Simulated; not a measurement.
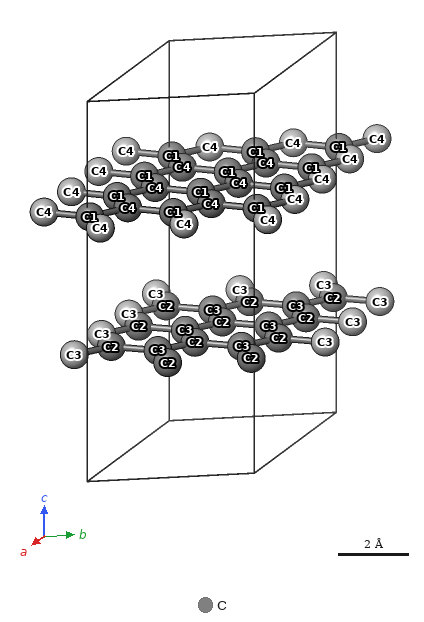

The input geometry of run A (ball-and-stick view of the 3 × 2 repeat of the cell, with the vacuum cut short, seen slightly off an axis; neighbours outside the cell are drawn fainter; atoms are numbered from 1 in the order of the input). An atom can appear more than once, as a periodic image. Near neighbours in the periodic cell (some may lie outside the picture): C has 3 C at 1.36 to 1.49 Å.

**C: a changed input and its effect**

System: C (P1, 4 atoms in the cell).
Method of run A: DFT, PBE, plane waves, PAW, PAW set soft_1, no spin polarisation.

The structure derives from a Materials Project entry. Text and figures count atoms from 1; the logs count them from 0 in places.

The input, run A:
```yaml
crystal:
  lattice:
    - [2.4664858854, 0.0, 0.0]
    - [-1.2332429427, 2.1360394348, 0.0]
    - [0.0, 0.0, 24.7689662958]
  atoms:
    - { symbol: C, position: [-0.0992093437, 0.0, 0.5879376945] }
    - { symbol: C, position: [0.1154269022, 0.0, 0.4120623055] }
    - { symbol: C, position: [0.4487605139, 0.6666666667, 0.4120603168] }
    - { symbol: C, position: [0.5350219276, 0.3333333333, 0.5879396832] }
kpoints:
  mp_grid: { grid: [18, 18, 2] }
hamiltonian:
  xc: pbe
  pseudopotentials: { kind: paw, paw: { folder: soft_1 } }
scf:
  occupations: { method: gaussian, width: 0.15 }
  mixing: { algorithm: msr1, beta: 0.3 }
output:
  forces: true
  eigenvalues: true
  stress: true
accuracy: medium
```

Command:
```bash
dft run input.yaml --threads 2 --pin off --max-ram 4096MiB --backend cpu --events-out ev --progress --plain --runs-dir out
```

Hardware: 2 threads of Arm Neoverse N1, 98 GiB of memory available, shared host.

Output, shortened to warnings, some set-up lines, iterations and results (run A):
```
Basis set: ecut = 420 eV, 2453 PW (Γ), exchange–correlation on 36×36×360 points (8 copies of the dense FFT grid, shifted against one another)
Symmetry: 1 space group operations
k-points: 328 of 648 (time reversal used)
Initial density: superposition of atomic densities (neutral atoms: chi_scale 0, normalization atom)
[...]
SCF iter   1: F=—  HF=-1005.933992 eV  |F-HF|=—  |Δ(HF+E_count)|=         —  Δρ=6.70e-2  dr2=5.33e0  ethr=3.10e-3  ⟨swp⟩=7.1  Hψ=28277  notcnv=0
SCF iter   2: F=—  HF=-1004.334859 eV  |F-HF|=—  |Δ(HF+E_count)|=    1.60e0  Δρ=4.11e-2  dr2=1.83e0  ethr=3.10e-3  ⟨swp⟩=2.6  Hψ=10914  notcnv=0
SCF iter   3: F=—  HF=-1003.600991 eV  |F-HF|=—  |Δ(HF+E_count)|=   7.34e-1  Δρ=5.10e-3  dr2=1.20e-2  ethr=3.10e-3  ⟨swp⟩=4.1  Hψ=13638  notcnv=0
SCF iter   4: F=—  HF=-1003.601729 eV  |F-HF|=—  |Δ(HF+E_count)|=   7.38e-4  Δρ=4.89e-4  dr2=1.61e-4  ethr=7.49e-5  ⟨swp⟩=2.5  Hψ=8929  notcnv=0
SCF iter   5: F=—  HF=-1003.601763 eV  |F-HF|=—  |Δ(HF+E_count)|=   3.42e-5  Δρ=7.60e-5  dr2=1.30e-5  ethr=1.01e-6  ⟨swp⟩=2.3  Hψ=6502  notcnv=0
SCF iter   6: F=—  HF=-1003.601772 eV  |F-HF|=—  |Δ(HF+E_count)|=   8.27e-6  Δρ=4.07e-5  dr2=3.93e-6  ethr=8.15e-8  ⟨swp⟩=2.2  Hψ=6560  notcnv=0
SCF iter   7: F=—  HF=-1003.601771 eV  |F-HF|=—  |Δ(HF+E_count)|=   3.31e-7  Δρ=1.80e-5  dr2=6.10e-7  ethr=2.46e-8  ⟨swp⟩=2.1  Hψ=5097  notcnv=0
SCF iter   8: F=-1003.601771 eV  HF=-1003.601771 eV  |F-HF|=1.82e-8  |Δ(HF+E_count)|=   7.01e-9  Δρ=4.49e-6  dr2=3.17e-8  ethr=6.25e-10  ⟨swp⟩=10.0  Hψ=27795  notcnv=0
SCF 1 converged in 8 iterations: F = -1003.601771 eV  dr2 = 3.17e-8
SCF converged after 8 iterations
Free energy (F): -1003.601771 eV
Harris-Foulkes:  -1003.601771 eV  (|F-HF|=1.82e-8)
Internal energy: -1003.600723 eV  (E = F + TS)
E sigma→0 (E₀):  -1003.601247 eV
Entropy (-TS):   -0.001049 eV (-0.262 meV/atom)
Fermi energy:    -1.193869 eV
--- Per-component energies (eV) ---
  E_band       = -165.475492
  E_kinetic    = 354.016623
  E_local      = -9483.360470  (includes V_loc(G=0)·N_el)
  E_nonlocal   = 93.875102
  E_hartree    = 4566.270106
  E_xc         = -187.730538
  E_vxc        = -231.144137  (∫ρ·V_xc dr)
  E_paw        = -400.429406  (= ΣΔE_a)
  E_vpaw       = -31.405875  (= ΣTr[D̂ρ^β])
  E_aug_tail   = 0.000068  (compensation charges beyond the density's cutoff)
  E_ewald      = 4053.757793
  E_smearing   = -0.001049  (= −TS)
  E_closure    = 0.000000  (closes the sum)
  Σ components = -1003.601771   (vs F -1003.601771, Δ=0.00e0)
--- Forces (eV/Å), atoms counted from 1 ---
  atom   1  C     -4.29415809    -0.40616643     0.00123556
  atom   2  C      0.00046143    -0.00113188    -0.00111830
  atom   3  C     -0.00082496     0.00078193     0.00034099
  atom   4  C      4.29453553     0.40651934    -0.00007058
  max |Σ_I F_I| component: 3.88e-4 eV/Å
--- Stress (GPa, compression-positive) ---
        0.668448       1.160843       0.002206
        1.160842       0.503829       0.001892
        0.002206       0.001892       0.004243
  P = ⅓ Tr σ = 0.3922 GPa (3.922 kbar)
```

For run B the input was changed thus:
```diff
+basis:
+  ecutwfc: 520.0
-  mixing: { algorithm: msr1, beta: 0.3 }
-accuracy: medium
```

What does this change do to the results?

The free energy of run B is 1.5 meV per atom lower, which comes mainly from the change of cutoff or grids; a solver setting shouldn't move a converged energy. More plane waves can only lower the energy of a fixed Hamiltonian, so the higher cutoff gives the lower value. The SCF takes 9 iterations against 8. The plane waves at Γ go from 2453 to 3531.

Output, shortened to warnings, some set-up lines, iterations and results (run B):
```
Basis set: ecut = 520 eV, 3531 PW (Γ), exchange–correlation on 40×40×384 points (8 copies of the dense FFT grid, shifted against one another)
Symmetry: 1 space group operations
k-points: 328 of 648 (time reversal used)
Initial density: superposition of atomic densities (neutral atoms: chi_scale 0, normalization atom)
[...]
SCF iter   1: F=—  HF=-1005.941718 eV  |F-HF|=—  |Δ(HF+E_count)|=         —  Δρ=6.71e-2  dr2=5.34e0  ethr=3.10e-3  ⟨swp⟩=7.3  Hψ=28782  notcnv=0
SCF iter   2: F=—  HF=-1004.115314 eV  |F-HF|=—  |Δ(HF+E_count)|=    1.83e0  Δρ=2.66e-2  dr2=1.10e0  ethr=3.10e-3  ⟨swp⟩=4.3  Hψ=14590  notcnv=0  defer=1
SCF iter   3: F=—  HF=-1003.610064 eV  |F-HF|=—  |Δ(HF+E_count)|=   5.05e-1  Δρ=1.78e-3  dr2=4.98e-3  ethr=3.10e-3  ⟨swp⟩=3.1  Hψ=11403  notcnv=0
SCF iter   4: F=—  HF=-1003.608515 eV  |F-HF|=—  |Δ(HF+E_count)|=   1.55e-3  Δρ=6.60e-4  dr2=2.58e-3  ethr=3.11e-5  ⟨swp⟩=2.2  Hψ=8722  notcnv=0
SCF iter   5: F=—  HF=-1003.607761 eV  |F-HF|=—  |Δ(HF+E_count)|=   7.54e-4  Δρ=1.80e-4  dr2=8.60e-5  ethr=1.61e-5  ⟨swp⟩=2.0  Hψ=5441  notcnv=0
SCF iter   6: F=—  HF=-1003.607778 eV  |F-HF|=—  |Δ(HF+E_count)|=   1.67e-5  Δρ=4.14e-5  dr2=3.61e-6  ethr=5.38e-7  ⟨swp⟩=2.1  Hψ=5452  notcnv=0
SCF iter   7: F=—  HF=-1003.607778 eV  |F-HF|=—  |Δ(HF+E_count)|=   3.47e-7  Δρ=1.41e-5  dr2=1.35e-7  ethr=2.26e-8  ⟨swp⟩=2.3  Hψ=5962  notcnv=0
SCF iter   8: F=-1003.607778 eV  HF=-1003.607778 eV  |F-HF|=3.45e-8  |Δ(HF+E_count)|=   3.05e-7  Δρ=2.80e-6  dr2=4.92e-9  ethr=6.25e-10  ⟨swp⟩=10.4  Hψ=27786  notcnv=0
SCF iter   9: F=-1003.607778 eV  HF=-1003.607778 eV  |F-HF|=1.88e-9  |Δ(HF+E_count)|=   3.35e-8  Δρ=5.59e-7  dr2=2.84e-10  ethr=3.08e-11  ⟨swp⟩=3.4  Hψ=16721  notcnv=0
SCF 1 converged in 9 iterations: F = -1003.607778 eV  dr2 = 2.84e-10
SCF converged after 9 iterations
an eigenvalue changed by more than its tolerance at an iteration that met the thresholds in force, so the SCF went on 1 time: the last check found none over its tolerance
Free energy (F): -1003.607778 eV
Harris-Foulkes:  -1003.607778 eV  (|F-HF|=1.88e-9)
Internal energy: -1003.606729 eV  (E = F + TS)
E sigma→0 (E₀):  -1003.607254 eV
Entropy (-TS):   -0.001049 eV (-0.262 meV/atom)
Fermi energy:    -1.193866 eV
--- Per-component energies (eV) ---
  E_band       = -165.469897
  E_kinetic    = 353.915635
  E_local      = -9483.375560  (includes V_loc(G=0)·N_el)
  E_nonlocal   = 93.984502
  E_hartree    = 4566.277514
  E_xc         = -187.703270
  E_vxc        = -231.108080  (∫ρ·V_xc dr)
  E_paw        = -400.463347  (= ΣΔE_a)
  E_vpaw       = -31.441664  (= ΣTr[D̂ρ^β])
  E_aug_tail   = 0.000002  (compensation charges beyond the density's cutoff)
  E_ewald      = 4053.757793
  E_smearing   = -0.001049  (= −TS)
  E_closure    = -0.000000  (closes the sum)
  Σ components = -1003.607778   (vs F -1003.607778, Δ=0.00e0)
--- Forces (eV/Å), atoms counted from 1 ---
  atom   1  C     -4.29236810    -0.40592309     0.00110961
  atom   2  C      0.00046272    -0.00113738    -0.00118921
  atom   3  C     -0.00082634     0.00078784     0.00027037
  atom   4  C      4.29273663     0.40627366    -0.00020000
  max |Σ_I F_I| component: 9.23e-6 eV/Å
--- Stress (GPa, compression-positive) ---
        0.668940       1.159840       0.002205
        1.159839       0.504599       0.001894
        0.002205       0.001894       0.004930
  P = ⅓ Tr σ = 0.3928 GPa (3.928 kbar)
```

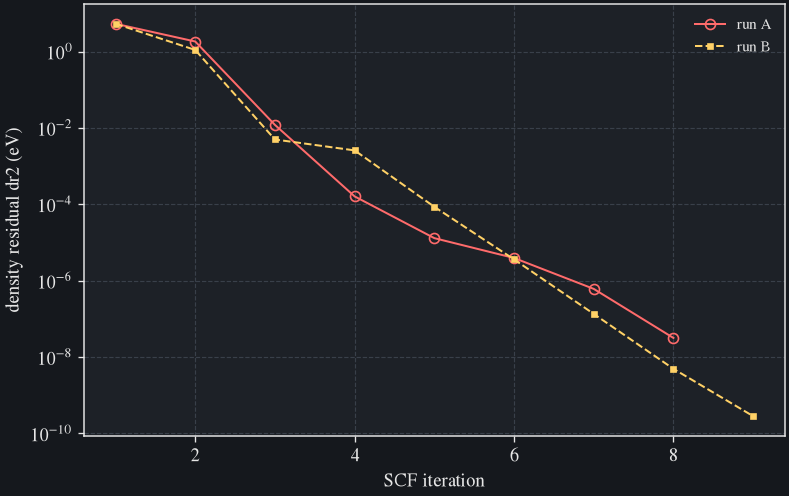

Convergence of the two runs: density residual dr2 against the SCF iteration. Run A takes 8 iterations in all, and run B takes 9.

The two runs side by side:

| quantity | run A | run B |
| --- | --- | --- |
| outcome | converged | converged |
| free energy per atom (eV) | −250.9004 | −250.9019 |
| gap on the mesh (eV) | 0.00 | 0.00 |
| pressure (GPa) | 0.39 | 0.39 |
| largest force (eV/Å) | 4.314 | 4.312 |
| SCF iterations | 8 | 9 |
| irreducible k-points | 328 | 328 |
| plane waves at Γ | 2453 | 3531 |
| wall time (shared host) | 49 s | 61 s |
